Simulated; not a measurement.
**What a change does: geometry relaxation on TiO2**

System: TiO2 (12 atoms in the cell).
Method of the first run: Kohn-Sham DFT of a periodic cell, r2SCAN with D3(BJ), built-in PAW, no spin polarisation.

The structure derives from a Materials Project entry. Text and figures count atoms from 1; the logs count them from 0 in places.

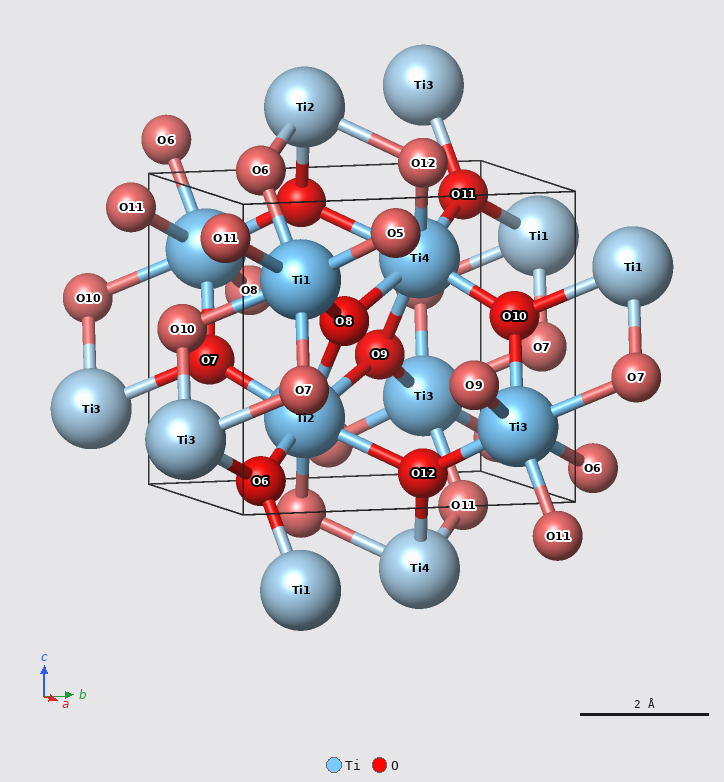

**Figure 1.** The input geometry (ball-and-stick view of the cell of the calculation, seen slightly off an axis; neighbours outside the cell are drawn fainter; atoms are numbered from 1 in the order of the input). An atom can appear more than once, as a periodic image. Near neighbours in the periodic cell (some may lie outside the picture): Ti has 6 O at 1.88 to 2.09 Å; O has 3 Ti at 1.88 to 2.09 Å.

**Input file, the first run**
```yaml
crystal:
  lattice:
    - [4.54534955, 0.0, 0.0]
    - [0.0, 5.51961944, 0.0]
    - [0.0, 0.0, 4.90919686]
  atoms:
    - { symbol: Ti, position: [0.0, 0.17299093, 0.75] }
    - { symbol: Ti, position: [0.5, 0.32700907, 0.25] }
    - { symbol: Ti, position: [0.0, 0.82700907, 0.25] }
    - { symbol: Ti, position: [0.5, 0.67299093, 0.75] }
    - { symbol: O, position: [0.27145062, 0.38172464, 0.91864908] }
    - { symbol: O, position: [0.77145062, 0.11827536, 0.08135092] }
    - { symbol: O, position: [0.22854938, 0.11827536, 0.41864908] }
    - { symbol: O, position: [0.72854938, 0.38172464, 0.58135092] }
    - { symbol: O, position: [0.27145062, 0.61827536, 0.41864908] }
    - { symbol: O, position: [0.77145062, 0.88172464, 0.58135092] }
    - { symbol: O, position: [0.22854938, 0.88172464, 0.91864908] }
    - { symbol: O, position: [0.72854938, 0.61827536, 0.08135092] }
hamiltonian:
  xc: r2scan
  pseudopotentials: { kind: paw }
  dispersion: d3bj
kpoints:
  mp_grid: { grid: [6, 5, 6] }
scf:
  occupations: { method: fermi_dirac, width: 0.05 }
output:
  forces: true
  stress: true
  eigenvalues: true
relax:
  f_tol: 0.01
  max_steps: 40
  cell: { stress_tol: 0.05 }
```

Command:
```bash
dft run input.yaml --threads 4 --pin off --max-ram 11264MiB --backend cpu --events-out ev --progress --plain --runs-dir out
```

Hardware: 4 threads of Arm Neoverse N1, 24 GiB of memory available, shared host.

**Output, shortened to warnings, some set-up lines, iterations and results (the first run)**
```
Warning: the engine holds no damping parameters fitted to this dispersion correction and functional, so the run takes those fitted to r2scan beside the three-body term, which d3bj leaves out (hamiltonian.dispersion, under Limitations)
Basis set: ecut = 500 eV, 3117 PW (Γ), exchange–correlation on 144×180×144 points (64 copies of the dense FFT grid, shifted against one another)
Symmetry: 8 space group operations
k-points: 48 of 180
Initial density: superposition of atomic densities (neutral atoms: chi_scale 0, normalization atom), corrected by the library's trained network
[...]
SCF iter   1: F=—  HF=-14586.623772 eV  |F-HF|=—  |Δ(HF+E_count)|=         —  Δρ=2.79e-2  dr2=1.12e0  dr2_τ=7.71e-1  ethr=1.77e-3  ⟨swp⟩=5.1  Hψ=11027  notcnv=0
SCF iter   2: F=—  HF=-14586.664394 eV  |F-HF|=—  |Δ(HF+E_count)|=   4.06e-2  Δρ=1.28e-2  dr2=9.80e-2  dr2_τ=5.86e-2  ethr=1.16e-3  ⟨swp⟩=3.0  Hψ=5899  notcnv=0  defer=294
SCF iter   3: F=—  HF=-14586.652728 eV  |F-HF|=—  |Δ(HF+E_count)|=   1.17e-2  Δρ=4.26e-3  dr2=1.29e-2  dr2_τ=1.14e-3  ethr=1.02e-4  ⟨swp⟩=2.0  Hψ=4404  notcnv=0  defer=294
SCF iter   4: F=—  HF=-14586.652484 eV  |F-HF|=—  |Δ(HF+E_count)|=   2.44e-4  Δρ=1.25e-3  dr2=1.03e-3  dr2_τ=2.24e-4  ethr=1.34e-5  ⟨swp⟩=2.0  Hψ=4020  notcnv=0  defer=294
SCF iter   5: F=—  HF=-14586.652586 eV  |F-HF|=—  |Δ(HF+E_count)|=   1.02e-4  Δρ=1.91e-4  dr2=5.40e-5  dr2_τ=3.11e-6  ethr=1.08e-6  ⟨swp⟩=2.0  Hψ=3729  notcnv=0  defer=294
[... 47 lines ...]
SCF iter   4: F=—  HF=-14586.669837 eV  |F-HF|=—  |Δ(HF+E_count)|=  2.47e-10  Δρ=1.01e-6  dr2=1.20e-9  dr2_τ=1.81e-10  ethr=8.43e-12  ⟨swp⟩=2.0  Hψ=4402  notcnv=0
SCF iter   5: F=—  HF=-14586.669837 eV  |F-HF|=—  |Δ(HF+E_count)|=  1.09e-11  Δρ=3.18e-7  dr2=1.40e-10  dr2_τ=4.76e-12  ethr=1.25e-12  ⟨swp⟩=2.4  Hψ=4180  notcnv=0
SCF iter   6: F=-14586.669837 eV  HF=-14586.669837 eV  |F-HF|=1.82e-12  |Δ(HF+E_count)|=  4.37e-11  Δρ=5.12e-8  dr2=5.06e-12  dr2_τ=2.29e-13  ethr=1.00e-12  ⟨swp⟩=4.3  …
SCF 7 converged in 6 iterations: F = -14586.669837 eV  dr2 = 5.06e-12
relax step   7: F+E_penalty+E_count = -14586.66983669 eV  Δ(F+E_penalty+E_count) = +1.173e-3 eV  max|allowed force component| = 2.883e-4 eV/Å  Δτ_max = 0.0000 Å  P = +0.008 …
basis re-selected at this cell: Δ(F+E_penalty+E_count) = +1.173e-3 eV, ΔP = +0.008 GPa vs the last step (what re-selecting the basis moved, of the pressure what is left beyond the Pulay correction that the steps carried, after the strain that the cell walked since its last selection, with what the …
SCF converged after 6 iterations
Free energy (F): -14586.669837 eV
Harris-Foulkes:  -14586.669837 eV  (|F-HF|=1.82e-12)
Internal energy: -14586.669837 eV  (E = F + TS)
E sigma→0 (E₀):  -14586.669837 eV
Fermi energy:    10.310760 eV
--- Per-component energies (eV) ---
  E_band       = -836.163615
  E_kinetic    = 2505.870604
  E_local      = -5929.109801  (includes V_loc(G=0)·N_el)
  E_nonlocal   = 384.924832
  E_hartree    = 2247.945273
  E_xc         = -966.566900
  E_vxc        = -1387.411463  (∫ρ·V_xc dr)
  E_paw        = -5495.788445  (= ΣΔE_a)
  E_vpaw       = -997.454486  (= ΣTr[D̂ρ^β])
  E_aug_tail   = 0.008628  (compensation charges beyond the density's cutoff)
  E_vtau       = 91.117465  (kinetic-family band-sum trace: ∫τ·v_τ [+ j·A + Jᵃ·Aᵃ] dr)
  E_ewald      = -7331.244435
  E_disp       = -1.440237  (pairwise vdW)
  E_core_change = -1.269356  (= ΣΔE_core)
  E_smearing   = -0.000000  (= −TS)
  E_closure    = 0.000000  (closes the sum)
  Σ components = -14586.669837   (vs F -14586.669837, Δ=0.00e0)
--- Forces (eV/Å), atoms counted from 1 ---
  atom   1  Ti    -0.00000000    -0.00007113     0.00000000
  atom   2  Ti    -0.00000000     0.00007113     0.00000000
  atom   3  Ti    -0.00000000     0.00007113    -0.00000000
  atom   4  Ti    -0.00000000    -0.00007113    -0.00000000
  atom   5  O      0.00024985     0.00024630     0.00028833
  atom   6  O      0.00024985    -0.00024630    -0.00028833
  atom   7  O     -0.00024985    -0.00024630     0.00028833
  atom   8  O     -0.00024985     0.00024630    -0.00028833
  atom   9  O      0.00024985    -0.00024630     0.00028833
  atom  10  O      0.00024985     0.00024630    -0.00028833
  atom  11  O     -0.00024985     0.00024630     0.00028833
  atom  12  O     -0.00024985    -0.00024630    -0.00028833
  max |Σ_I F_I| component: 2.30e-17 eV/Å
--- Stress (GPa, compression-positive) ---
        0.001072       0.000000       0.000000
        0.000000       0.017330       0.000000
        0.000000       0.000000       0.004683
  P = ⅓ Tr σ = 0.0077 GPa (0.077 kbar)
[...]
```

The input of the second run differs as follows (lines with − go, lines with + come):
```diff
-  xc: r2scan
+  xc: pbe
+  write_density: true
+  write_potential: true
+  elf: true
+  volumetric_format: npy
```

Predict how the results change.

The total energies belong to different methods, so their difference says nothing on which is more stable or more accurate. The gap on the mesh goes from 3.07 to 2.67 eV. The volume per atom goes from 10.14 to 10.27 Å³. The functional changes from r2SCAN to PBE. The SCF takes 42 iterations over all geometry steps against 43. The default cutoff goes from 500 to 420 eV with the change. On the same kind of shared host the second run took about 0.58 times as long.

**Output, shortened to warnings, some set-up lines, iterations and results (the second run)**
```
Basis set: ecut = 420 eV, 2417 PW (Γ), exchange–correlation on 64×80×72 points (8 copies of the dense FFT grid, shifted against one another)
Symmetry: 8 space group operations
k-points: 48 of 180
Initial density: superposition of atomic densities (neutral atoms: chi_scale 0, normalization atom), corrected by the library's trained network
[...]
SCF iter   1: F=—  HF=-14557.658606 eV  |F-HF|=—  |Δ(HF+E_count)|=         —  Δρ=3.89e-3  dr2=6.26e-3  ethr=1.77e-3  ⟨swp⟩=5.0  Hψ=10979  notcnv=0
SCF iter   2: F=—  HF=-14557.659821 eV  |F-HF|=—  |Δ(HF+E_count)|=   1.22e-3  Δρ=2.10e-3  dr2=2.02e-3  ethr=6.52e-6  ⟨swp⟩=3.0  Hψ=5742  notcnv=0  defer=1
SCF iter   3: F=—  HF=-14557.660436 eV  |F-HF|=—  |Δ(HF+E_count)|=   6.16e-4  Δρ=1.11e-3  dr2=6.97e-4  ethr=2.10e-6  ⟨swp⟩=2.0  Hψ=3804  notcnv=0  defer=1
SCF iter   4: F=—  HF=-14557.660660 eV  |F-HF|=—  |Δ(HF+E_count)|=   2.23e-4  Δρ=1.48e-4  dr2=1.31e-5  ethr=7.26e-7  ⟨swp⟩=2.0  Hψ=3726  notcnv=0  defer=1
SCF iter   5: F=—  HF=-14557.660449 eV  |F-HF|=—  |Δ(HF+E_count)|=   2.10e-4  Δρ=3.95e-5  dr2=1.27e-6  ethr=1.36e-8  ⟨swp⟩=2.0  Hψ=4594  notcnv=0  defer=1
[... 48 lines ...]
SCF iter   3: F=—  HF=-14557.666257 eV  |F-HF|=—  |Δ(HF+E_count)|=   2.00e-5  Δρ=3.11e-6  dr2=9.78e-9  ethr=3.99e-11  ⟨swp⟩=2.0  Hψ=4043  notcnv=0
SCF iter   4: F=—  HF=-14557.666257 eV  |F-HF|=—  |Δ(HF+E_count)|=   9.34e-9  Δρ=4.72e-7  dr2=2.15e-10  ethr=1.02e-11  ⟨swp⟩=2.0  Hψ=3828  notcnv=0
SCF iter   5: F=-14557.666257 eV  HF=-14557.666257 eV  |F-HF|=1.53e-10  |Δ(HF+E_count)|=  2.51e-10  Δρ=2.68e-7  dr2=8.57e-11  ethr=1.00e-12  ⟨swp⟩=6.5  Hψ=12177  notcnv=0
SCF 8 converged in 5 iterations: F = -14557.666257 eV  dr2 = 8.57e-11
relax step   8: F+E_penalty+E_count = -14557.66625692 eV  Δ(F+E_penalty+E_count) = -8.394e-5 eV  max|allowed force component| = 1.705e-4 eV/Å  Δτ_max = 0.0000 Å  P = +0.007 …
basis re-selected at this cell: Δ(F+E_penalty+E_count) = -8.394e-5 eV, ΔP = +0.000 GPa vs the last step (what re-selecting the basis moved, of the pressure what is left beyond the Pulay correction that the steps carried, after the strain that the cell walked since its last selection, with what the …
SCF converged after 5 iterations
Free energy (F): -14557.666257 eV
Harris-Foulkes:  -14557.666257 eV  (|F-HF|=1.53e-10)
Internal energy: -14557.666257 eV  (E = F + TS)
E sigma→0 (E₀):  -14557.666257 eV
Fermi energy:    10.257256 eV
--- Per-component energies (eV) ---
  E_band       = -755.296026
  E_kinetic    = 2494.258514
  E_local      = -5985.056678  (includes V_loc(G=0)·N_el)
  E_nonlocal   = 394.047773
  E_hartree    = 2270.943594
  E_xc         = -985.507509
  E_vxc        = -1248.143166  (∫ρ·V_xc dr)
  E_paw        = -5444.494852  (= ΣΔE_a)
  E_vpaw       = -952.309895  (= ΣTr[D̂ρ^β])
  E_aug_tail   = 0.019999  (compensation charges beyond the density's cutoff)
  E_ewald      = -7298.855661
  E_disp       = -3.021438  (pairwise vdW)
  E_smearing   = -0.000000  (= −TS)
  E_closure    = 0.000000  (closes the sum)
  Σ components = -14557.666257   (vs F -14557.666257, Δ=0.00e0)
--- Forces (eV/Å), atoms counted from 1 ---
  atom   1  Ti     0.00000000    -0.00017045     0.00000000
  atom   2  Ti     0.00000000     0.00017045     0.00000000
  atom   3  Ti     0.00000000     0.00017045    -0.00000000
  atom   4  Ti     0.00000000    -0.00017045     0.00000000
  atom   5  O     -0.00004342    -0.00006510    -0.00012867
  atom   6  O     -0.00004342     0.00006510     0.00012867
  atom   7  O      0.00004342     0.00006510    -0.00012867
  atom   8  O      0.00004342    -0.00006510     0.00012867
  atom   9  O     -0.00004342     0.00006510    -0.00012867
  atom  10  O     -0.00004342    -0.00006510     0.00012867
  atom  11  O      0.00004342    -0.00006510    -0.00012867
  atom  12  O      0.00004342     0.00006510     0.00012867
  max |Σ_I F_I| component: 1.49e-17 eV/Å
--- Stress (GPa, compression-positive) ---
        0.006559       0.000000       0.000000
        0.000000       0.014890       0.000000
        0.000000       0.000000      -0.000495
  P = ⅓ Tr σ = 0.0070 GPa (0.070 kbar)
--- Relaxed structure (6 steps of the walk, 6 accepted, 2 SCFs on fresh bases) ---
[...]
```

**The two runs side by side**

| quantity | the first run | the second run |
| --- | --- | --- |
| outcome | converged | converged |
| free energy per atom (eV) | −1215.5558 | −1213.1389 |
| gap on the mesh (eV) | 3.07 | 2.67 |
| pressure (GPa) | 0.01 | 0.01 |
| volume per atom (Å³) | 10.14 | 10.27 |
| largest force (eV/Å) | 0.000 | 0.000 |
| SCF iterations | 43 | 42 |
| irreducible k-points | 48 | 48 |
| wall time (shared host) | 2.7 min | 94 s |

For the first run: Warnings: the dispersion correction has no parameters fitted for this combination and takes those fitted for r2SCAN with other terms.
